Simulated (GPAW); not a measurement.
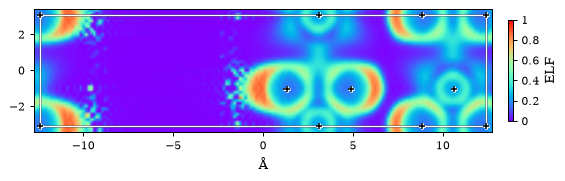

The electron localisation function on a plane through atoms (crosses mark nuclei in the plane).

Level of theory: Kohn-Sham DFT of a periodic cell, PBE, GPAW PAW data sets (gpaw-data 1.2.1) (GPAW).

Candidates:
A. Mo, a = 3.29 Å, b = 3.29 Å, c = 3.17 Å, α = 90.00°, β = 90.00°, γ = 90.00°. Space group I4/mmm; a cell that goes back to a database of computed crystals (as listed there, or changed since), not necessarily the ambient phase; computed pressure about −19 GPa in this cell.
B. Te2Mo, a = 3.56 Å, b = 3.56 Å, c = 24.81 Å, α = 90.00°, β = 90.00°, γ = 120.00°. Space group P-3m1; a cell that goes back to a database of computed crystals (as listed there, or changed since), not necessarily the ambient phase.
C. InSe, a = 11.65 Å, b = 4.11 Å, c = 5.07 Å, α = 90.00°, β = 109.86°, γ = 90.00°. Space group C2/m; a cell that goes back to a database of computed crystals (as listed there, or changed since), not necessarily the ambient phase.

Which candidate gave the map?

Candidate B: Te2Mo on the (110) plane of the conventional cell, which holds Te and Mo. Te–Mo (2.73 Å): the ELF is about 0.55 at the midpoint.

Cost: 3 timed runs behind this (PBE single point) needed 26 s to 3.7 min of wall time each, on one thread of various Arm Neoverse and Intel Xeon processors. The hosts were shared with other jobs.
